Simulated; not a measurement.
Read the following structure.

```
Ti Nb H
1.0
     5.70100    0.00000    0.00000
     0.00000    4.67750    0.00000
    -1.87057    0.00000    5.38905
Ti Nb H
4 4 1
Cartesian
  1.4002 2.1674 3.9808
  4.1997 2.2175 4.0200
  2.4303 2.1674 1.4082
  -0.3692 2.2175 1.3691
  0.4994 4.5747 2.6637
  3.3310 4.5747 2.7254
  1.3848 4.6094 0.0064
  2.4456 4.6094 5.3827
  2.8505 3.3377 0.0000
```

> What does this file describe?

Formula: Ti4Nb4H. It takes space group P2 (No. 3) on a primitive monoclinic lattice. The cell comprises 1 formula unit: 4 Ti, 4 Nb, 1 H. Taking every contact within bonding distance, one finds Ti 8 to 9 (mean 8.5), Nb 8 to 9 (mean 8.5) and H 4. Some metal-metal contacts may not be counted.

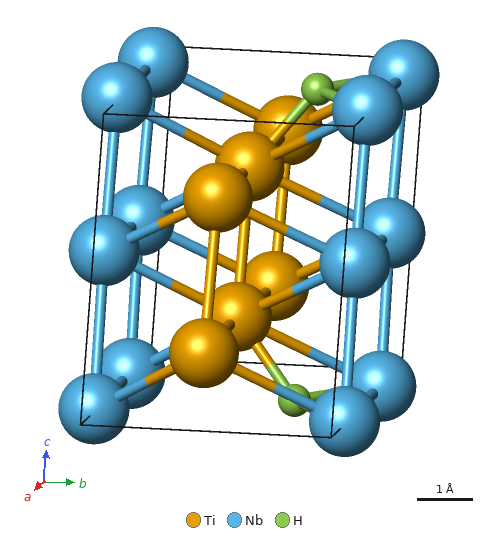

Ball-and-stick representation of a periodic structure, projected slightly off an axis. The edges of the conventional unit cell are marked. Colours: titanium orange, niobium blue, hydrogen green.

Origin of the cell: a structure based on an entry of the Materials Project. The geometry comes from a coarse first relaxation with DFT PBE, scalar-relativistic, plane waves, PAW.

The PBE cell relaxation behind this (9 atoms in its input) took 84 s of wall time on 2 threads of Arm Neoverse V2, with a peak memory of 0.55 GiB. Launch command: `dft run input.yaml --threads 2 --pin off --max-ram 5120MiB --backend cpu --events-out ev --progress --plain --runs-dir out`. The host was shared, and the program was a development build.
